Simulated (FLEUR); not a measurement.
**Energy of Au along an even scaling of the cell**

System: Au (P6₃/mmc, 2 atoms in the cell).
Method: Kohn-Sham DFT of a periodic cell, LDA, all-electron, no spin polarisation (FLEUR MaX-R8.1 (later development tree)).

The 5 runs differ only in the geometry, by an even scaling of the cell at fixed fractional positions. The structure derives from an entry of the Crystallography Open Database.

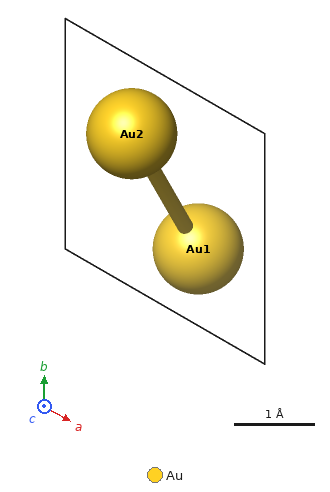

Figure 1. The structure of run 3 (ball-and-stick view of the cell of the calculation, along the c axis; atoms are numbered from 1 in the order of the input). An atom can appear more than once, as a periodic image.

## Input of run 3
```
<?xml version="1.0" encoding="UTF-8" standalone="no"?>
<fleurInput fleurInputVersion="0.39">
   <comment>
      Au                                                                                                  
   </comment>
   <calculationSetup>
      <cutoffs Kmax="4.1" Gmax="12.7" GmaxXC="12.7" numbands="0"/>
      <scfLoop itmax="60" minDistance="0.00001" maxIterBroyd="15" imix="Anderson" alpha="0.05" precondParam="0.0" spinf="2.0" sdNocoIR="T"/>
      <coreElectrons ctail="T" frcor="F" kcrel="0" coretail_lmax="0"/>
      <xcFunctional name="vwn" relativisticCorrections="F"/>
      <magnetism jspins="1"/>
      <soc l_soc="F" theta="0.0" phi="0.0" spav="F"/>
      <expertModes spex="0" secvar="F"/>
      <geometryOptimization l_f="F" forcealpha="1.0" forcemix="BFGS" epsdisp="0.00001" epsforce="0.00001"/>
      <ldaU l_linMix="F" mixParam="0.05" spinf="1.0"/>
   </calculationSetup>
   <cell>
      <bzIntegration valenceElectrons="38.0" mode="hist" fermiSmearingEnergy="0.00183747">
         <kPointListSelection listName="default-1"/>
         <!-- k-points included here -->
         <xi:include xmlns:xi="http://www.w3.org/2001/XInclude" href="kpts.xml"> </xi:include>
      </bzIntegration>
      <!-- symmetry operations included here -->
      <xi:include xmlns:xi="http://www.w3.org/2001/XInclude" href="sym.xml"> </xi:include>
      <bulkLattice scale="1.0000000000">
         <bravaisMatrix>
            <row-1>    5.4802057613399997     0.0000000000000000     0.0000000000000000</row-1>
            <row-2>   -2.7401028806699999     4.7459974073337650     0.0000000000000000</row-2>
            <row-3>    0.0000000000000000     0.0000000000000000     9.2218634880479993</row-3>
         </bravaisMatrix>
      </bulkLattice>
   </cell>
   <atomSpecies>
      <species name="Gold (Au)" element="Au" atomicNumber="79">
         <mtSphere radius="2.46" gridPoints="839" logIncrement="0.016"/>
         <atomicCutoffs lmax="10" lnonsphr="10"/>
         <electronConfig flipSpins="F">
            <coreConfig>(1s1/2) (2s1/2) (2p1/2) (2p3/2) (3s1/2) (3p1/2) (3p3/2) (4s1/2) (3d3/2) (3d5/2) (4p1/2) (4p3/2) (4d3/2) (4d5/2) (4f5/2) (4f7/2)</coreConfig>
            <valenceConfig>(5s1/2) (5p1/2) (5p3/2) (6s1/2) (5d3/2) (5d5/2)</valenceConfig>
            <stateOccupation state="(6s1/2)" spinUp="0.500000" spinDown="0.500000"/>
         </electronConfig>
         <energyParameters s="6" p="6" d="5" f="5"/>
         <lo type="SCLO" l="0" n="5" eDeriv="0"/>
         <lo type="SCLO" l="1" n="5" eDeriv="0"/>
         <lo type="SCLO" l="1" n="5" eDeriv="1"/>
         <lo type="SCLO" l="2" n="5" eDeriv="2"/>
         <lo type="SCLO" l="3" n="5" eDeriv="2"/>
      </species>
   </atomSpecies>
   <atomGroups>
      <atomGroup species="Gold (Au)">
         <relPos label="                   1">-1.000/3.000 1.000/3.000 1.000/4.000</relPos>
         <relPos label="                   2">1.000/3.000 -1.000/3.000 -1.000/4.000</relPos>
         <force calculate="T" relaxXYZ="TTT"/>
      </atomGroup>
   </atomGroups>
   <output dos="F" band="F" slice="F">
      <checks vchk="F" cdinf="F"/>
      <bandDOS minEnergy="-.5*Htr" maxEnergy="0.5*Htr" sigma="0.015" storeEVData="T"/>
      <vacuumDOS vacdos="F" integ="F" star="F" nstars="0" locx1="0.0" locy1="0.0" locx2="0.0" locy2="0.0" nstm="0" tworkf="0.0"/>
      <unfoldingBand unfoldBand="F" supercellX="1" supercellY="1" supercellZ="1"/>
      <plotting iplot="0" polar="F">
         <plot TwoD="T" vec1="  1.0  0.0  0.0" vec2="  0.0  1.0  0.0" vec3="  0.0  0.0  1.0" zero="  0.0  0.0  0.0" file="plot"/>
      </plotting>
      <chargeDensitySlicing numkpt="0" minEigenval="0.0" maxEigenval="0.0" nnne="0" pallst="F"/>
      <specialOutput eonly="F"/>
      <moessbauerParams electricFieldGradient="T" isomerShift="T" coreHyperfine="T" valenceHyperfine="T"/>
      <magneticCircularDichroism mcd="F" energyLo="-10.0" energyUp="0.0"/>
   </output>
  <!-- We include the file relax.xml here to enable relaxations (see documentation) -->
  <xi:include xmlns:xi="http://www.w3.org/2001/XInclude" href="relax.xml"> <xi:fallback/> </xi:include>
</fleurInput>
```

Command:
```bash
inpgen -f crystal.txt -profile fastHighL; fleur_MPI
```

Lattice vectors (Å) and fractional positions of run 3:
```
   2.900000    0.000000    0.000000
  -1.450000    2.511474    0.000000
   0.000000    0.000000    4.880000
Au  0.666667  0.333333  0.250000
Au  0.333333  0.666667  0.750000
```

Run 2 has the same physical settings and fractional positions; its lattice vectors (Å) are:
```
   2.860806    0.000000    0.000000
  -1.430403    2.477531    0.000000
   0.000000    0.000000    4.814046
```

## Results, with one run withheld

| run | volume per atom (Å³) | free energy per atom, from the lowest run given (meV) |
| --- | --- | --- |
| 1 | 16.705 | 0.00 |
| 2 | 17.060 | ? |
| 3 | 17.771 | 42.66 |
| 4 | 18.482 | 100.95 |
| 5 | 18.837 | 136.69 |

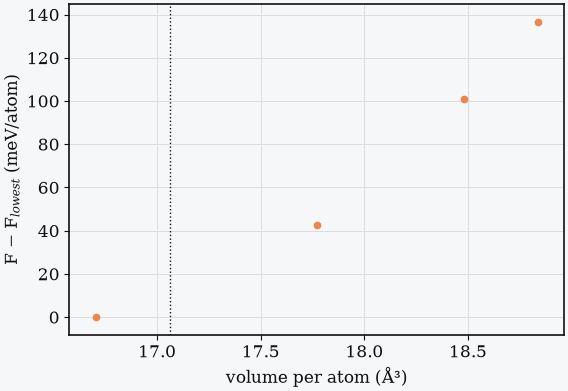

Figure 2. Free energy per atom of the runs given; the dotted line marks run 2.

What should run 2 give?

A quadratic polynomial in V^(−2/3) (the Birch–Murnaghan form), fitted to the 4 runs given, misses them by at most 0.20 meV per atom. With x = V^(−2/3) − 0.14604 Å⁻², it reads F = 53.057 − 13465 x + 8.4001e+05 x² (meV per atom). At run 2 it gives 7.47 meV per atom, and the run itself gives 7.06. The fit has no minimum inside this range.

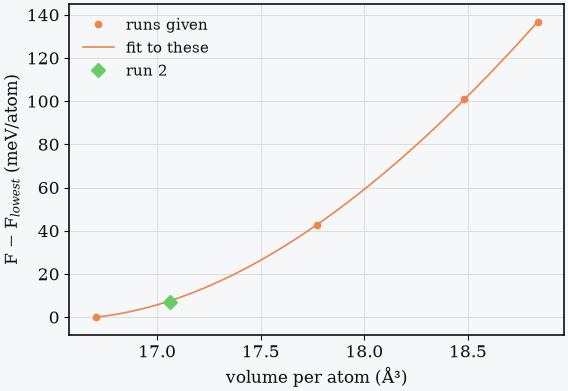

Figure 3. The fit and the withheld run.

## Output (run 2)
```
Welcome to FLEUR        (www.flapw.de)
      MaX-Release 8.1          (www.max-centre.eu)

 ========== k-point set info ==========
 Selected k-point list: default-1
 k-point list type: mesh
 11 x 11 x 6
 Number of k points: 64

 ------------Calculation Setup---------------------------
 Number of MPI-tasks      :            1
 Number of PE/node        :            1
 Number of OMP-threads    :            1
 Most efficient MPI parallelization for:
           1           2           4           8          16          32          64
 Additional eigenvalue parallelization possible
 Number of basis functions:          352
 Approximate size of matrices (H+S) per k-point:         0.002 GB
 --------------------------------------------------------

 Iteration:     1   Distance:      17.24697184 me/bohr^3

 Iteration:     2   Distance:      15.48611940 me/bohr^3

 Iteration:     3   Distance:       6.78477341 me/bohr^3

 Iteration:     4   Distance:       2.27216438 me/bohr^3

 Iteration:     5   Distance:       1.92565736 me/bohr^3

 Iteration:     6   Distance:       0.17251137 me/bohr^3

 Iteration:     7   Distance:       0.16238383 me/bohr^3

 Iteration:     8   Distance:       0.01437985 me/bohr^3

 Iteration:     9   Distance:       0.00415489 me/bohr^3

 Iteration:    10   Distance:       0.00126435 me/bohr^3

 Iteration:    11   Distance:       0.00014421 me/bohr^3

 Iteration:    12   Distance:       0.00010493 me/bohr^3

 Iteration:    13   Distance:       0.00001135 me/bohr^3

 Iteration:    14   Distance:       0.00000044 me/bohr^3

 ********************************************************************
 Run finished successfully
 Stop message:
   all done
 ********************************************************************
```

Notes: Spin–orbit coupling is left out, which matters for Au.

Time and hardware: 5 timed runs behind this (LDA equation of state; inputs of 2 atoms) needed 31 to 38 s of wall time each (median 31 s), on one thread of Intel Xeon Platinum 8488C (Sapphire Rapids). The hosts were shared with other jobs.
